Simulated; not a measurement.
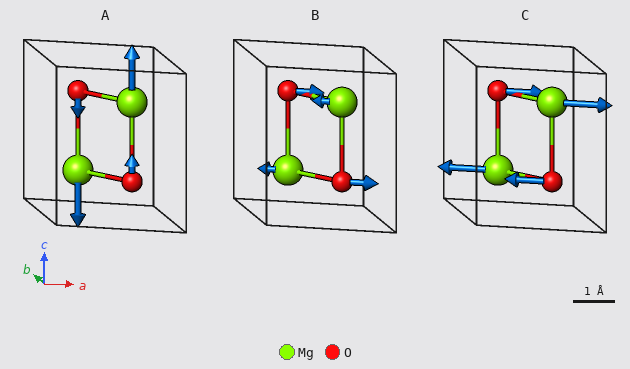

Three optical modes of crystalline MgO relaxed at 15 GPa at the zone centre, in no order (one member of each degenerate set). The blue arrows are the displacements of the atoms (eigenvector over the root of the mass), of arbitrary overall length and sign. The picture is a ball-and-stick view of the cell of the calculation, seen slightly off an axis.

Theory: DFT LDA, scalar-relativistic, plane waves, PAW. Settings: plane-wave cutoff 420 eV; k-point mesh 12 × 12 × 6; occupations fixed; target pressure 15 GPa; no spin polarisation.

Frequencies are those without the non-analytic (LO–TO) term.

**Rank the modes by frequency, softest first.**

C (305 cm⁻¹), A (452 cm⁻¹), B (594 cm⁻¹). C, E₂g: All motion is along a; atoms of one kind move against one another, with no net shift of any sublattice; it mainly bends the Mg–O bonds; the kinetic energy is shared as Mg 69 %, O 31 %. A, B₁g: All motion is along c; atoms of one kind move against one another, with no net shift of any sublattice; it mainly bends the Mg–O bonds; the kinetic energy is shared as Mg 89 %, O 11 %. B, E₁u: The O sublattice moves against the Mg sublattice, along a; it stretches short Mg–O bonds (1.93 Å); the kinetic energy is shared as O 60 %, Mg 40 %.

Time and hardware: the LDA phonon run behind this took 2.1 min of wall time on one thread of Intel Xeon Platinum 8488C (Sapphire Rapids), with a peak memory of 1.1 GiB. Launch command: `dft run input.yaml --threads 1 --pin off --max-ram 3072MiB --backend cpu --events-out ev --progress --plain --runs-dir out`. The host was shared, and the program was a development build.
